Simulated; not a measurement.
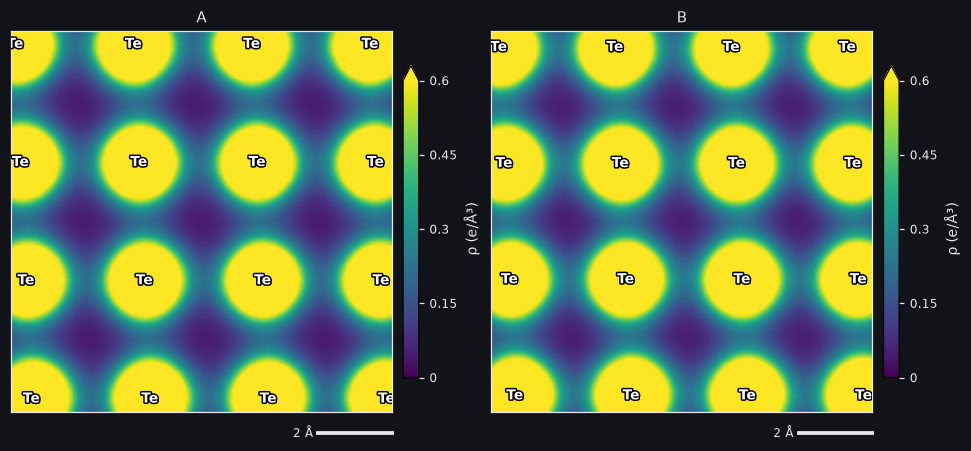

Te. The valence electron density of two cells that differ in size, on the (001) plane of each (indices in the axes of the calculation cell), at one length scale and on one colour scale; one has 31.8 and the other 33.6 Å³ an atom.

The calculation used DFT PBE, scalar-relativistic, plane waves, PAW.

Core electrons are frozen (PAW), and the valence fields are smoothed inside the atomic spheres.

Which is the denser cell? Describe the effect of the change.

Answer. Panel B is the smaller cell, by 5 % in volume. From the larger cell to the smaller, the shortest Te–Te contact goes from 3.23 to 3.17 Å, and the density at its midpoint from 0.22 to 0.24 e/Å³; the pressure goes from −1.4 to 1.3 GPa.

Of two timed runs behind this (PBE single point), the shorter took 8.4 s of wall time and the longer 8.6 s, on one thread of Arm Neoverse V2. The hosts were shared, and the program was a development build.
